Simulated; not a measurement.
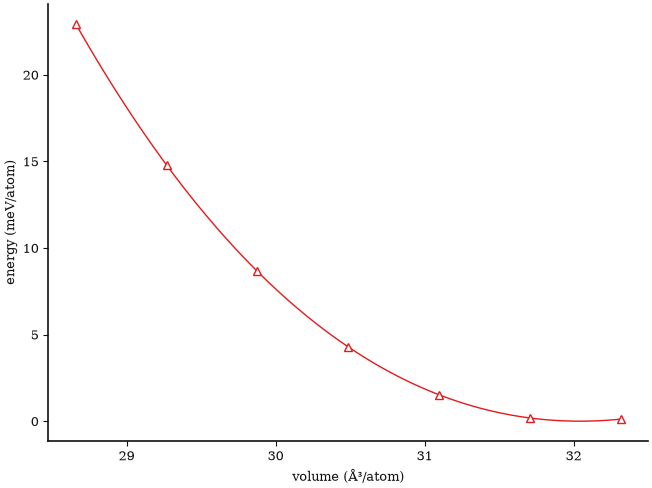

The plot gives the computed energy against volume.

Calculation: plane-wave DFT, no spin polarisation; energies at scaled volumes of the given cell, shape and fractions fixed, counted from the fit's minimum, third-order Birch-Murnaghan fit. Level: PBE.

Q: For which of these solids was it computed?
A. RbCl, Pm-3m (No. 221)
B. LaZn₅, P6/mmm (No. 191)
C. LiBr, Fm-3m (No. 225)

A: A, RbCl: energy from 0.12 meV/atom to 22.96 meV/atom, V0 32.04 Å³/atom, B0 16.5 GPa. The others give: LaZn₅, energy from 0.07 meV/atom to 18.96 meV/atom, V0 18.43 Å³/atom, B0 70.6 GPa; LiBr, energy from 0.05 meV/atom to 7.99 meV/atom, V0 20.92 Å³/atom, B0 25.7 GPa.

For LaZn₅, limits of the calculation: shape and atomic fractions are frozen while scaling, which makes layered, chain and framework solids too stiff.

Cost: 3 timed runs behind this (PBE equation of state; inputs of 2 to 6 atoms) needed 11 to 46 s of wall time each, on 1 to 2 threads of Arm Neoverse V1 or Intel Xeon at 2.3 GHz. The hosts were shared, and the program was a development build.
